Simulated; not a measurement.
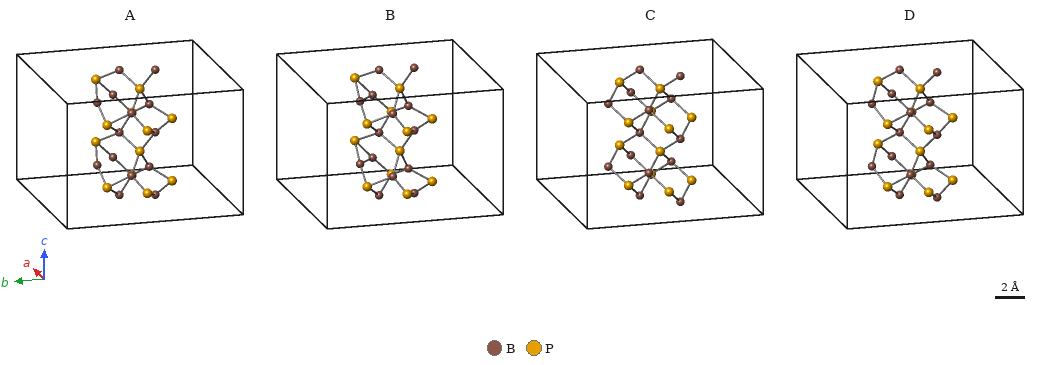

4 geometries from one relaxation of a wire of composition BP, in shuffled order. Style: ball-and-stick. Shown: the 2 repeat of the cell, with the vacuum cut short, from a free direction.

Case: wire along [0 0 1], 12 atoms a period.

Theory: DFT PBE, scalar-relativistic, plane waves, PAW. Set-up: plane-wave cutoff 420 eV; k-point mesh 1 × 1 × 7; occupations gaussian; smearing width 0.05 eV; collinear spin; cell relaxed at fixed a, b, alpha, beta, gamma; force threshold 0.02 eV/Å; at most 45 steps.

> Put them in the order of the run, from the start to the converged end.

C, D, A, B. They are steps 0, 2, 4, 16, at +5.444 eV per cell of the calculation, +2.261 eV per cell of the calculation, +0.512 eV per cell of the calculation relative to the last. The energy falls by 5.444 eV per cell of the calculation in 13 accepted moves (16 points after the start). The largest force component goes from 2.3 to 0.014 eV/Å. The line search rejected the trial steps at points 6, 11 of the run, counted from 0. At 1 point the geometry stayed and the basis and grid were re-selected for the new cell (energy shift of 0.3 meV per cell of the calculation at most each time). The largest moves relative to the centre of the atoms, 0.90 Å, are those of B atoms. By element the largest moves are B 0.90 Å, P 0.48 Å. Along the periodic axis the drawn cell goes c 9.097 → 9.063 Å (−0.4 %). Among the contacts that change: B–B 3.216 → 1.786 Å, B–B 3.216 → 2.047 Å, B–B 3.216 → 2.233 Å, B–P 1.969 → 2.102 Å. Bond angles that change, for instance: P–B–P 109.5° → 175.5°, B–P–B 109.5° → 57.9°, B–P–B 109.5° → 65.6°. The program noted that the starting moments weren't kept.

The PBE cell relaxation behind this (12 atoms in its input) took 2 min of wall time on 4 threads of AMD EPYC 9R45 (Zen 5), with a peak memory of 1.5 GiB. Command: `dft run input.yaml --threads 4 --pin off --max-ram 11264MiB --backend cpu --events-out ev --progress --plain --runs-dir out`. The host was shared, so the time is rough. The program was a development build.
